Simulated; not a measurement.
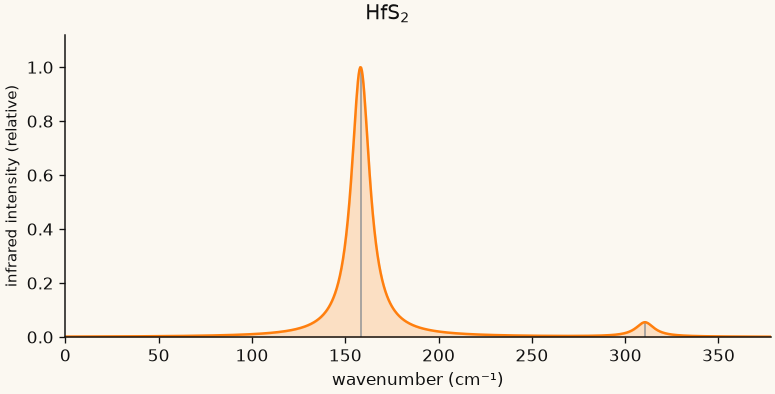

Caption: Infrared spectrum of the zone-centre phonons for HfS₂, space group P-3m1 (No. 164). Lines are broadened by Lorentzians of 12 cm⁻¹ full width; the spectrum is scaled to its strongest line. These are zero-field (TO) frequencies; inactive modes don't show.

The strongest infrared line is at 158.2 cm⁻¹, and no other reaches 6 % of it.

Computed with an electronic-structure code: infrared-active and silent optical phonons at the zone centre of an insulator with atoms at rest in the given cell, intensity summed over the level, zero macroscopic field, imaginary frequencies are negative; PAW. Level: PBE with D3(BJ), no spin polarisation.

```tsv
setting	value
wave cutoff	420 eV
k mesh	12×12×6
occupations	fixed
pressure	2 GPa
```

The given structure:
```yaml
crystal:
  lattice:
    - [3.57323, 0.00000, 0.00000]
    - [-1.78661, 3.09450, 0.00000]
    - [0.00000, 0.00000, 5.59238]
  atoms:
    - { symbol: Hf, position: [0.00000, 0.00000, 0.00000] }
    - { symbol: S, position: [0.66667, 0.33333, 0.73854] }
    - { symbol: S, position: [0.33333, 0.66667, 0.26146] }
```

Caveats: a crossing between the sampled k points may be missed.

Input of the run:
```
crystal:
  lattice:
    - [3.5732259477, 0.0, 0.0]
    - [-1.7866129738, 3.0945044442, 0.0]
    - [0.0, 0.0, 5.5923778644]
  atoms:
    - { symbol: Hf, position: [0.0, 0.0, 0.0] }
    - { symbol: S, position: [0.6666666667, 0.3333333333, 0.7385394181] }
    - { symbol: S, position: [0.3333333333, 0.6666666667, 0.2614605819] }
basis:
  ecutwfc: 420
kpoints:
  mp_grid: { grid: [12, 12, 6] }
hamiltonian:
  xc: pbe
  dispersion: d3bj
scf:
  occupations: { method: fixed }
output:
  eigenvalues: true
phonons:
  method: dfpt
  dielectric: true
  rigid_motions: translations
  eigenvectors: true
```

Launched with:
```bash
dft run input.yaml --threads 1 --pin off --max-ram 3072MiB --backend cpu --events-out ev --progress --plain --runs-dir out
```

Cost: the PBE+D3(BJ) phonon run behind this needed 5.9 min on one thread of Arm Neoverse V2, with a peak memory of 1.6 GiB. The host was shared, so the time is rough. The program was a development build.
